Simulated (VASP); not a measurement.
## Molecular dynamics, with input and output: AlN (part 6 of 7)

The same run, continued: AlN (P6₃mc, 16 atoms in the cell); Kohn-Sham DFT of a periodic cell, PBE with TS, VASP PAW PBE potentials, recommended, no spin polarisation (VASP 6.6.1); cutoff 420 eV, 2×2×2 k-mesh, tetrahedron occupations. The structure derives from an entry of the Crystallography Open Database.

Geometry of the input (Å; fractional positions):
```
6.2260  0.0000  0.0000
-3.1130  5.3919  0.0000
0.0000  0.0000  4.9810
Al 0.3333  0.1667  0.5000
Al 0.3333  0.6667  0.5000
Al 0.8333  0.1667  0.5000
Al 0.8333  0.6667  0.5000
Al 0.1667  0.3333  0.0000
Al 0.1667  0.8333  0.0000
Al 0.6667  0.3333  0.0000
Al 0.6667  0.8333  0.0000
N  0.3333  0.1667  0.8800
N  0.3333  0.6667  0.8800
N  0.8333  0.1667  0.8800
N  0.8333  0.6667  0.8800
N  0.1667  0.3333  0.3800
N  0.1667  0.8333  0.3800
N  0.6667  0.3333  0.3800
N  0.6667  0.8333  0.3800
```

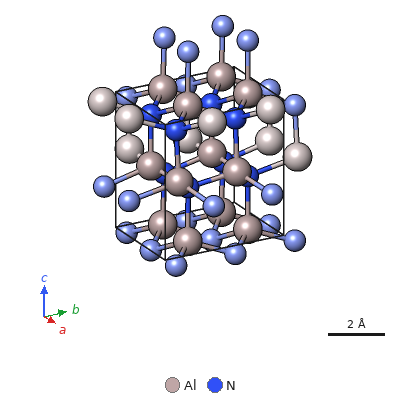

*The geometry at step 24 of the log (ball-and-stick view of the cell of the calculation, seen at an oblique angle; neighbours outside the cell are drawn fainter).*

Trajectory as extended XYZ, continued:
```
16
Lattice="6.2260 0.0000 0.0000 -3.1130 5.3919 0.0000 0.0000 0.0000 4.9810" Properties=species:S:1:pos:R:3:forces:R:3 step=10 energy=-123.48636 temperature=217.0
Al    1.5414    0.9076    2.4855    0.7418  -0.2748   0.1040
Al    0.0415    3.5862    2.4412   -0.5134   0.3174   0.9666
Al    4.6864    0.8960    2.5007   -1.0506   0.8034  -0.0711
Al    3.0909    3.6220    2.4881    0.6028   0.0076  -0.2332
Al   -0.0174    1.7965    0.0284   -0.1204  -0.0725  -0.1805
Al   -1.5377    4.4909    4.9645   -0.0037  -0.6570   0.0956
Al    3.0546    1.7626    4.9671    0.8381   0.4000  -0.0953
Al    1.5804    4.4984    4.9727    0.2533  -0.2020  -0.0792
N     1.5154    0.8786    4.4030    0.1103   0.0110  -0.1732
N     0.0631    3.5800    4.4158   -0.7940   0.0941  -0.3459
N     4.6586    0.8817    4.3854   -0.0985   0.3637   0.3610
N     3.1315    3.5524    4.3677   -0.1368   0.5992   0.4026
N    -0.0018    1.7848    1.9745   -0.0300   0.2074  -1.1757
N    -1.5232    4.4883    1.9132   -0.4098   0.1932  -0.1911
N     3.0831    1.8683    1.8619    0.2167  -1.1482   0.7053
N     1.5481    4.5475    1.8924    0.3941  -0.6291  -0.0791
16
Lattice="6.2260 0.0000 0.0000 -3.1130 5.3919 0.0000 0.0000 0.0000 4.9810" Properties=species:S:1:pos:R:3:forces:R:3 step=12 energy=-123.60586 temperature=352.3
Al    1.5582    0.9037    2.4844   -0.0328  -0.1549   0.1854
Al    0.0481    3.5905    2.4458   -0.7741   0.1816   0.7909
Al    4.6693    0.9175    2.5001   -0.5788   0.1546  -0.0352
Al    3.0937    3.6345    2.4776    0.6966  -0.4578   0.1090
Al   -0.0262    1.7956    0.0315    0.1188  -0.0956  -0.1886
Al   -1.5318    4.4756    4.9579   -0.1350  -0.2260   0.3335
Al    3.0573    1.7599    4.9556    0.4726   0.4290   0.2966
Al    1.5996    4.5000    4.9700   -0.4105  -0.3243  -0.1132
N     1.5025    0.8694    4.4070    0.3572   0.1824  -0.2550
N     0.0306    3.5669    4.4136    0.1153   0.4564  -0.3938
N     4.6543    0.8967    4.4178   -0.1391  -0.0020  -0.3347
N     3.1359    3.5685    4.3955   -0.2665   0.1700  -0.2196
N    -0.0073    1.7921    1.9479    0.1017   0.0487  -0.5842
N    -1.5378    4.5011    1.9146    0.0158  -0.1547  -0.2267
N     3.0789    1.8351    1.8866    0.4037  -0.3902   0.3166
N     1.5639    4.5187    1.8792    0.0597   0.1930   0.3372
16
Lattice="6.2260 0.0000 0.0000 -3.1130 5.3919 0.0000 0.0000 0.0000 4.9810" Properties=species:S:1:pos:R:3:forces:R:3 step=14 energy=-123.46561 temperature=371.7
Al    1.5770    0.8982    2.4842   -0.9453  -0.0786   0.2805
Al    0.0509    3.5964    2.4559   -0.8980  -0.0011   0.4891
Al    4.6465    0.9430    2.4993    0.2430  -0.5171   0.0321
Al    3.1011    3.6460    2.4664    0.7129  -0.9056   0.4383
Al   -0.0355    1.7940    0.0338    0.4062  -0.0849  -0.3187
Al   -1.5259    4.4570    4.9525   -0.3170   0.3954   0.5797
Al    3.0632    1.7595    4.9443   -0.0159   0.4494   0.6435
Al    1.6190    4.5000    4.9663   -1.0657  -0.2450  -0.0390
N     1.4919    0.8610    4.4086    0.5769   0.3263  -0.2883
N    -0.0052    3.5572    4.4066    1.0054   0.6007  -0.4542
N     4.6477    0.9136    4.4508   -0.1140  -0.4360  -0.9819
N     3.1378    3.5887    4.4245   -0.3077  -0.4008  -0.7985
N    -0.0124    1.8011    1.9109    0.1652  -0.0721   0.2721
N    -1.5542    4.5139    1.9136    0.4707  -0.5000  -0.2596
N     3.0787    1.7928    1.9182    0.4990   0.6112  -0.2319
N     1.5824    4.4880    1.8680   -0.4120   0.8599   0.6502
16
Lattice="6.2260 0.0000 0.0000 -3.1130 5.3919 0.0000 0.0000 0.0000 4.9810" Properties=species:S:1:pos:R:3:forces:R:3 step=16 energy=-123.09748 temperature=256.3
Al    1.5924    0.8915    2.4857   -1.7472  -0.0241   0.3471
Al    0.0486    3.6031    2.4701   -0.8160  -0.1816   0.0846
Al    4.6223    0.9685    2.4985    1.3308  -1.1901   0.1673
Al    3.1137    3.6535    2.4564    0.5405  -1.1970   0.7013
Al   -0.0435    1.7917    0.0344    0.6648  -0.0339  -0.5952
Al   -1.5212    4.4384    4.9499   -0.5076   1.0227   0.7549
Al    3.0698    1.7617    4.9355   -0.4922   0.4461   0.8807
Al    1.6344    4.4985    4.9620   -1.6048  -0.0301   0.1414
N     1.4867    0.8554    4.4070    0.6878   0.3946  -0.2518
N    -0.0338    3.5532    4.3934    1.6669   0.5086  -0.4179
N     4.6391    0.9276    4.4765    0.0113  -0.8038  -1.4508
N     3.1364    3.6067    4.4479   -0.1971  -0.9434  -1.2286
N    -0.0162    1.8103    1.8725    0.1642  -0.1285   1.2178
N    -1.5672    4.5226    1.9095    0.8522  -0.7232  -0.2736
N     3.0842    1.7525    1.9510    0.2832   1.6366  -0.8594
N     1.5984    4.4634    1.8629   -0.8421   1.2469   0.7859
16
Lattice="6.2260 0.0000 0.0000 -3.1130 5.3919 0.0000 0.0000 0.0000 4.9810" Properties=species:S:1:pos:R:3:forces:R:3 step=18 energy=-122.75509 temperature=126.4
Al    1.5993    0.8839    2.4895   -2.1406   0.0983   0.2945
Al    0.0412    3.6094    2.4865   -0.5438  -0.3188  -0.4189
Al    4.6034    0.9898    2.4987    2.4321  -1.8322   0.3346
Al    3.1310    3.6547    2.4494    0.1126  -1.2888   0.8327
Al   -0.0485    1.7889    0.0315    0.8063   0.0267  -0.8598
Al   -1.5190    4.4237    4.9516   -0.5778   1.4418   0.7804
Al    3.0742    1.7669    4.9309   -0.7923   0.3787   1.0071
Al    1.6420    4.4967    4.9580   -1.9466   0.1753   0.3523
N     1.4888    0.8536    4.4024    0.6408   0.3558  -0.1372
N    -0.0466    3.5546    4.3740    1.8956   0.3279  -0.1284
N     4.6297    0.9341    4.4885    0.2077  -0.9595  -1.6562
N     3.1326    3.6161    4.4600    0.0225  -1.2347  -1.4335
N    -0.0185    1.8192    1.8436    0.1449  -0.1657   1.9297
N    -1.5719    4.5239    1.9017    1.0644  -0.7464  -0.2335
N     3.0933    1.7263    1.9777   -0.3194   2.3824  -1.4047
N     1.6067    4.4501    1.8662   -1.0055   1.3596   0.7495
16
Lattice="6.2260 0.0000 0.0000 -3.1130 5.3919 0.0000 0.0000 0.0000 4.9810" Properties=species:S:1:pos:R:3:forces:R:3 step=19 energy=-122.68998 temperature=109.4
Al    1.5984    0.8799    2.4922   -2.1209   0.2011   0.2035
Al    0.0358    3.6122    2.4948   -0.3431  -0.3546  -0.6941
Al    4.5981    0.9976    2.4995    2.7905  -2.0776   0.3834
Al    3.1409    3.6525    2.4474   -0.1867  -1.2586   0.8441
Al   -0.0495    1.7874    0.0281    0.8210   0.0508  -0.9136
Al   -1.5191    4.4188    4.9542   -0.5367   1.5145   0.7050
Al    3.0749    1.7706    4.9306   -0.8344   0.3093   1.0297
Al    1.6419    4.4960    4.9565   -1.9912   0.2158   0.4403
N     1.4928    0.8542    4.3991    0.5531   0.2949  -0.0516
N    -0.0455    3.5570    4.3625    1.8084   0.2533   0.1457
N     4.6252    0.9335    4.4881    0.3051  -0.9280  -1.6450
N     3.1304    3.6161    4.4605    0.1244  -1.2258  -1.4334
N    -0.0192    1.8233    1.8356    0.1364  -0.1931   2.0808
N    -1.5700    4.5214    1.8964    1.0773  -0.6792  -0.1791
N     3.0974    1.7217    1.9867   -0.6494   2.5443  -1.5840
N     1.6070    4.4487    1.8714   -0.9496   1.3328   0.6718
16
Lattice="6.2260 0.0000 0.0000 -3.1130 5.3919 0.0000 0.0000 0.0000 4.9810" Properties=species:S:1:pos:R:3:forces:R:3 step=21 energy=-122.85343 temperature=243.2
Al    1.5869    0.8720    2.4991   -1.6942   0.4608  -0.0844
Al    0.0225    3.6169    2.5097    0.1508  -0.3789  -1.2348
Al    4.5991    1.0054    2.5030    2.7253  -2.2686   0.2876
Al    3.1617    3.6419    2.4467   -0.8719  -1.0139   0.7510
Al   -0.0479    1.7844    0.0163    0.7381   0.0983  -0.7317
Al   -1.5215    4.4146    4.9631   -0.3142   1.4122   0.3501
Al    3.0728    1.7802    4.9346   -0.6510   0.0811   1.0129
Al    1.6326    4.4954    4.9553   -1.7576   0.1337   0.5355
N     1.5062    0.8579    4.3917    0.2653   0.0922   0.1615
N    -0.0278    3.5642    4.3391    1.2420   0.1446   0.9175
N     4.6182    0.9244    4.4728    0.4480  -0.6184  -1.3624
N     3.1270    3.6055    4.4492    0.2571  -0.8472  -1.2065
N    -0.0195    1.8308    1.8361    0.1345  -0.2988   1.8455
N    -1.5564    4.5102    1.8831    0.8482  -0.3936   0.0239
N     3.1002    1.7338    1.9926   -0.9497   2.2559  -1.6543
N     1.5996    4.4571    1.8884   -0.5833   1.1563   0.3947
16
Lattice="6.2260 0.0000 0.0000 -3.1130 5.3919 0.0000 0.0000 0.0000 4.9810" Properties=species:S:1:pos:R:3:forces:R:3 step=23 energy=-123.21612 temperature=553.5
Al    1.5629    0.8656    2.5066   -0.8785   0.7156  -0.4448
Al    0.0077    3.6200    2.5197    0.7295  -0.3451  -1.5639
Al    4.6169    1.0006    2.5089    1.5874  -1.9820  -0.1188
Al    3.1810    3.6232    2.4506   -1.4414  -0.4737   0.5620
Al   -0.0415    1.7814    4.9789    0.5456   0.1248  -0.2618
Al   -1.5263    4.4184    4.9758   -0.0409   1.0451  -0.2175
Al    3.0664    1.7919    4.9456   -0.1720  -0.2417   0.9001
Al    1.6108    4.4956    4.9572   -1.0966  -0.0657   0.5429
N     1.5252    0.8633    4.3848   -0.1241  -0.1694   0.3751
N     0.0078    3.5745    4.3224    0.3224   0.0132   1.6732
N     4.6153    0.9064    4.4386    0.4911  -0.0610  -0.7037
N     3.1259    3.5832    4.4215    0.2794  -0.0704  -0.6910
N    -0.0181    1.8361    1.8584    0.1511  -0.4416   1.0097
N    -1.5305    4.4923    1.8678    0.2440   0.0451   0.3502
N     3.0926    1.7746    1.9799   -0.5796   1.0851  -1.3566
N     1.5840    4.4808    1.9132   -0.0336   0.8250  -0.0517
16
Lattice="6.2260 0.0000 0.0000 -3.1130 5.3919 0.0000 0.0000 0.0000 4.9810" Properties=species:S:1:pos:R:3:forces:R:3 step=24 energy=-123.32624 temperature=694.6
Al    1.5470    0.8635    2.5100   -0.3903   0.8045  -0.6120
Al    0.0008    3.6209    2.5218    1.0415  -0.3151  -1.5433
Al    4.6310    0.9933    2.5120    0.8332  -1.6777  -0.3907
Al    3.1888    3.6114    2.4541   -1.6196  -0.0562   0.4538
Al   -0.0366    1.7800    4.9677    0.4124   0.1365   0.0006
Al   -1.5293    4.4230    0.0016    0.0657   0.8135  -0.5312
Al    3.0622    1.7982    4.9539    0.1268  -0.4016   0.7904
Al    1.5958    4.4956    4.9595   -0.6251  -0.1341   0.5304
N     1.5357    0.8658    4.3825   -0.3209  -0.2974   0.4533
N     0.0300    3.5804    4.3198   -0.2121  -0.1031   1.8637
N     4.6157    0.8956    4.4158    0.4792   0.2528  -0.2250
N     3.1265    3.5697    4.4025    0.2805   0.3732  -0.3389
N    -0.0167    1.8372    1.8760    0.1636  -0.4968   0.4902
N    -1.5143    4.4821    1.8605   -0.1813   0.3017   0.5299
N     3.0854    1.8033    1.9665   -0.2897   0.2406  -1.1379
N     1.5747    4.4979    1.9272    0.2386   0.5804  -0.3288
16
Lattice="6.2260 0.0000 0.0000 -3.1130 5.3919 0.0000 0.0000 0.0000 4.9810" Properties=species:S:1:pos:R:3:forces:R:3 step=26 energy=-123.18230 temperature=749.2
Al    1.5116    0.8626    2.5144    0.6398   0.8106  -0.7980
Al   -0.0091    3.6217    2.5199    1.6190  -0.2608  -1.0572
Al    4.6643    0.9704    2.5168   -0.5355  -0.8867  -0.9196
Al    3.1982    3.5862    2.4636   -1.6945   1.0019   0.2276
Al   -0.0242    1.7776    4.9439    0.1164   0.1302   0.4303
Al   -1.5352    4.4364    0.0138    0.1850   0.3308  -1.0579
Al    3.0541    1.8096    4.9753    0.6711  -0.6115   0.3695
Al    1.5612    4.4950    4.9668    0.4909  -0.0289   0.5436
N     1.5551    0.8685    4.3814   -0.6331  -0.4616   0.4881
N     0.0747    3.5920    4.3302   -1.3397  -0.4764   1.6204
N     4.6208    0.8750    4.3658    0.4123   0.7698   0.9378
N     3.1302    3.5447    4.3594    0.2647   1.1071   0.4938
N    -0.0123    1.8353    1.9171    0.1439  -0.4707  -0.4896
N    -1.4821    4.4632    1.8496   -1.0952   0.7962   0.8154
N     3.0681    1.8651    1.9284    0.1353  -1.5943  -0.6766
N     1.5571    4.5394    1.9541    0.6389  -0.1437  -0.9253
16
Lattice="6.2260 0.0000 0.0000 -3.1130 5.3919 0.0000 0.0000 0.0000 4.9810" Properties=species:S:1:pos:R:3:forces:R:3 step=28 energy=-122.66054 temperature=507.0
Al    1.4781    0.8663    2.5145    1.5835   0.5581  -0.7450
Al   -0.0101    3.6209    2.5118    1.9327  -0.1867  -0.3112
Al    4.6964    0.9412    2.5166   -1.3897   0.0896  -1.1875
Al    3.1985    3.5654    2.4749   -1.4711   1.8895  -0.0676
Al   -0.0106    1.7757    4.9213   -0.1585   0.0901   0.7034
Al   -1.5403    4.4524    0.0204    0.2008  -0.1209  -1.2802
Al    3.0493    1.8182    0.0186    1.0065  -0.6313  -0.4216
Al    1.5278    4.4943    4.9777    1.6452   0.4033   0.5889
N     1.5686    0.8662    4.3855   -0.7475  -0.4218   0.3398
N     0.1068    3.5988    4.3588   -2.3458  -0.9197   0.7538
N     4.6307    0.8618    4.3238    0.2851   1.0183   2.0322
N     3.1370    3.5305    4.3198    0.1908   1.4015   1.3836
N    -0.0062    1.8282    1.9550    0.0007  -0.2043  -1.1972
N    -1.4603    4.4522    1.8471   -1.7653   1.1105   0.8952
N     3.0511    1.9125    1.8809    0.2579  -2.8886  -0.0388
N     1.5457    4.5810    1.9720    0.7785  -1.1981  -1.4493
16
Lattice="6.2260 0.0000 0.0000 -3.1130 5.3919 0.0000 0.0000 0.0000 4.9810" Properties=species:S:1:pos:R:3:forces:R:3 step=30 energy=-122.23934 temperature=278.2
Al    1.4538    0.8731    2.5105    2.3446   0.1570  -0.5262
Al   -0.0004    3.6191    2.5019    1.7064  -0.0523   0.2170
Al    4.7205    0.9129    2.5098   -1.7827   1.0961  -0.9908
Al    3.1903    3.5553    2.4856   -1.1477   2.0220  -0.4974
Al    0.0020    1.7744    4.9029   -0.3773   0.0035   0.8930
Al   -1.5444    4.4676    0.0199    0.1687  -0.4961  -1.1242
Al    3.0502    1.8232    0.0403    1.0921  -0.5664  -1.5597
Al    1.5038    4.4958    0.0108    2.3894   0.7563   0.4717
N     1.5739    0.8595    4.3932   -0.6475  -0.1590   0.0594
N     0.1134    3.5957    4.3953   -2.7130  -1.0474  -0.1265
N     4.6436    0.8597    4.3040    0.0997   0.9877   2.4948
N     3.1458    3.5315    4.2955   -0.0091   1.2845   2.0602
N    -0.0001    1.8191    1.9796   -0.2578   0.2055  -1.5824
N    -1.4576    4.4531    1.8543   -1.8753   1.0792   0.8017
N     3.0371    1.9287    1.8338    0.2948  -3.0107   1.1127
N     1.5426    4.6092    1.9741    0.7190  -2.2686  -1.6985
16
Lattice="6.2260 0.0000 0.0000 -3.1130 5.3919 0.0000 0.0000 0.0000 4.9810" Properties=species:S:1:pos:R:3:forces:R:3 step=32 energy=-122.26723 temperature=280.8
Al    1.4433    0.8806    2.5036    2.7385  -0.1718  -0.2897
Al    0.0185    3.6170    2.4934    0.9172   0.0847   0.4151
Al    4.7340    0.8913    2.4976   -1.9417   1.7241  -0.4403
Al    3.1759    3.5565    2.4933   -0.8156   1.4481  -0.8724
Al    0.0122    1.7731    4.8899   -0.4925  -0.1154   1.0817
Al   -1.5473    4.4796    0.0132    0.1230  -0.7419  -0.6823
Al    3.0572    1.8248    0.0526    1.0087  -0.4827  -2.6020
Al    1.4936    4.5015    0.0270    2.3336   0.6238   0.0255
N     1.5721    0.8514    4.4014   -0.3939   0.2433  -0.2519
N     0.0910    3.5817    4.4299   -2.0790  -0.5420  -0.6650
N     4.6572    0.8682    4.3111   -0.1338   0.7230   2.0921
N     3.1541    3.5463    4.2938   -0.3572   0.9422   2.1922
N     0.0029    1.8124    1.9867   -0.4721   0.5176  -1.6627
N    -1.4750    4.4656    1.8700   -1.4197   0.6999   0.5940
N     3.0267    1.9124    1.8001    0.4010  -2.2587   2.4933
N     1.5475    4.6124    1.9580    0.5980  -2.6974  -1.4376
16
Lattice="6.2260 0.0000 0.0000 -3.1130 5.3919 0.0000 0.0000 0.0000 4.9810" Properties=species:S:1:pos:R:3:forces:R:3 step=33 energy=-122.43878 temperature=361.5
Al    1.4438    0.8840    2.4995    2.7247  -0.2491  -0.1863
Al    0.0301    3.6162    2.4900    0.3970   0.1313   0.4344
Al    4.7366    0.8842    2.4905   -1.9676   1.7767  -0.1607
Al    3.1670    3.5605    2.4953   -0.6466   1.0678  -0.9184
Al    0.0162    1.7723    4.8858   -0.5060  -0.1785   1.1882
Al   -1.5485    4.4840    0.0082    0.0930  -0.7973  -0.3958
Al    3.0628    1.8246    0.0534    0.9099  -0.4280  -2.8237
Al    1.4936    4.5057    0.0353    2.0584   0.3856  -0.3121
N     1.5694    0.8481    4.4046   -0.2367   0.4507  -0.3887
N     0.0708    3.5721    4.4445   -1.4682  -0.1130  -0.8291
N     4.6635    0.8756    4.3237   -0.2610   0.5204   1.6466
N     3.1570    3.5577    4.3021   -0.5779   0.7294   2.0051
N     0.0026    1.8110    1.9833   -0.5001   0.5706  -1.5894
N    -1.4898    4.4749    1.8804   -1.0536   0.4279   0.4489
N     3.0231    1.8945    1.7929    0.4948  -1.7873   2.9333
N     1.5524    4.6030    1.9439    0.5387  -2.5139  -1.0708
16
Lattice="6.2260 0.0000 0.0000 -3.1130 5.3919 0.0000 0.0000 0.0000 4.9810" Properties=species:S:1:pos:R:3:forces:R:3 step=35 energy=-122.88288 temperature=555.2
Al    1.4562    0.8897    2.4907    2.2458  -0.2175  -0.0217
Al    0.0538    3.6150    2.4852   -0.6689   0.1159   0.4301
Al    4.7332    0.8776    2.4762   -1.8815   1.4481   0.2252
Al    3.1469    3.5723    2.4956   -0.2598   0.3317  -0.6774
Al    0.0219    1.7698    4.8829   -0.4499  -0.2104   1.3904
Al   -1.5505    4.4894    4.9782    0.0198  -0.7044   0.1880
Al    3.0776    1.8224    0.0432    0.6131  -0.2782  -2.3384
Al    1.5019    4.5152    0.0496    1.3510  -0.1696  -1.0554
N     1.5627    0.8458    4.4074    0.0871   0.7596  -0.5576
N     0.0211    3.5536    4.4660   -0.0861   0.7280  -1.0760
N     4.6735    0.8937    4.3604   -0.5002   0.0440   0.5921
N     3.1573    3.5855    4.3337   -1.0201   0.2552   1.2498
N    -0.0019    1.8129    1.9641   -0.3562   0.4434  -1.2390
N    -1.5264    4.4958    1.9039   -0.2485  -0.1599   0.0834
N     3.0205    1.8460    1.8030    0.7742  -0.8882   2.7916
N     1.5663    4.5652    1.9088    0.3876  -1.5021   0.0155
16
Lattice="6.2260 0.0000 0.0000 -3.1130 5.3919 0.0000 0.0000 0.0000 4.9810" Properties=species:S:1:pos:R:3:forces:R:3 step=37 energy=-123.14887 temperature=602.0
Al    1.4802    0.8939    2.4823    1.2813  -0.1120   0.1340
Al    0.0727    3.6146    2.4831   -1.5129  -0.0062   0.4189
Al    4.7197    0.8793    2.4637   -1.5369   0.9277   0.3756
Al    3.1264    3.5854    2.4921    0.1896  -0.2969  -0.2024
Al    0.0249    1.7664    4.8878   -0.3323  -0.0515   1.4859
Al   -1.5522    4.4906    4.9688   -0.0995  -0.3570   0.6389
Al    3.0949    1.8188    0.0208    0.1736  -0.1087  -1.1070
Al    1.5174    4.5233    0.0575    0.6804  -0.5713  -1.6406
N     1.5572    0.8515    4.4043    0.3471   0.8250  -0.5406
N    -0.0273    3.5435    4.4750    1.0683   1.1358  -1.2628
N     4.6777    0.9114    4.4017   -0.6007  -0.4072  -0.3439
N     3.1468    3.6146    4.3770   -1.2637  -0.2277   0.3314
N    -0.0100    1.8193    1.9327   -0.0709   0.1282  -0.6952
N    -1.5639    4.5142    1.9271    0.4541  -0.6479  -0.3018
N     3.0263    1.7903    1.8417    1.1348  -0.0180   1.6184
N     1.5836    4.5134    1.8756    0.0848  -0.2287   1.1048
```

Cost: the VASP run behind this (16 atoms in its input) took 9 min of wall time on one MPI rank of Intel Xeon Platinum 8375C (Ice Lake). Command: `mpirun -np 1 vasp_std > vasp.out`. The host was shared with other jobs, which can slow a run.
